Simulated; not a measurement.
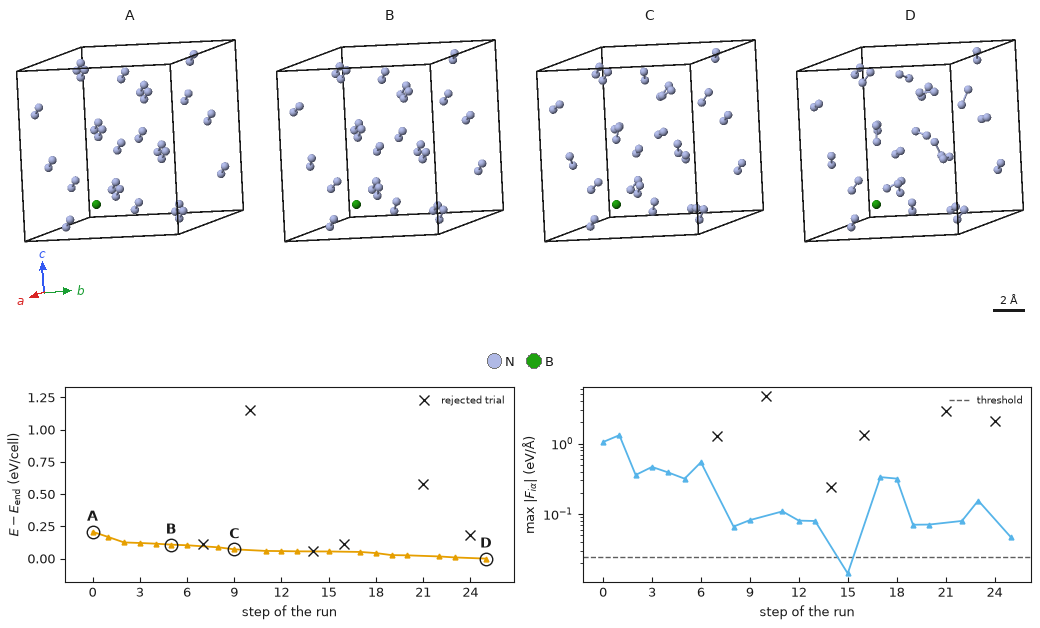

Frames of a relaxation of a defect cell of composition BN48, marked on the history of the run. Style: ball-and-stick. Shown: the cell of the calculation, slightly off an axis.

Case: B interstitial, charge +0, atoms relaxed at the host's cell.

The calculation used DFT PBEsol, scalar-relativistic, plane waves, PAW. Set-up: plane-wave cutoff 420 eV; k-point mesh 2 × 2 × 2; occupations gaussian; smearing width 0.01 eV; mesh shifted by (0.5, 0.5, 0.5); collinear spin; atoms relaxed in a fixed cell; force threshold 0.025 eV/Å; at most 45 steps.

### Describe the path.

The run was cut off at its time limit before the relaxation converged, so the last structure is only a point on the way. The largest moves, 0.57 Å, are those of N atoms. B stays in place. The cell doesn't change. The energy falls by 0.208 eV per cell of the calculation in 19 accepted moves (25 points after the start). Largest force component: 1.1 eV/Å at the start, 0.047 eV/Å at the end. The line search rejected the trial steps at points 7, 10, 14, 16, 21, 24 of the run, counted from 0. The forces were under the threshold at step 15 (counted from 0), but the run went on from there. From step 0 to 5: N atoms move most (0.27 Å), energy −0.100 eV per cell of the calculation. From step 5 to 9: N atoms move most (0.21 Å), energy −36.2 meV per cell of the calculation. From step 9 to 25: N atoms move most (0.34 Å), energy −72.1 meV per cell of the calculation.

```tsv
step	E − E(0), meV/atom	largest force component, eV/Å	note
0	0.00	1.0521	
1	-0.83	1.3170	
2	-1.69	0.3590	
3	-1.77	0.4671	
4	-1.88	0.3895	
5	-2.04	0.3180	
6	-2.14	0.5442	
7	-1.90	1.2919	rejected
8	-2.46	0.0666	
9	-2.78	0.0822	
10	19.21	4.7890	rejected
11	-3.03	0.1094	
12	-3.06	0.0809	
13	-3.10	0.0799	
14	-3.08	0.2450	rejected
15	-3.12	0.0144	
16	-2.00	1.3033	rejected
17	-3.19	0.3349	
18	-3.37	0.3190	
19	-3.70	0.0707	
20	-3.73	0.0711	
21	7.51	2.9303	rejected
22	-3.90	0.0800	
23	-4.06	0.1555	
24	-0.47	2.0917	rejected
25	-4.25	0.0471
```

Time and hardware: the PBEsol relaxation behind this (49 atoms in its input) was stopped at its time limit after 10 min of wall time on 4 threads of AMD EPYC 9R45 (Zen 5), with a peak memory of 4.5 GiB. The command was `dft run input.yaml --threads 4 --pin off --max-ram 6144MiB --backend cpu --events-out ev --progress --plain --runs-dir out`. The machine was shared with other jobs. The program was a development build.
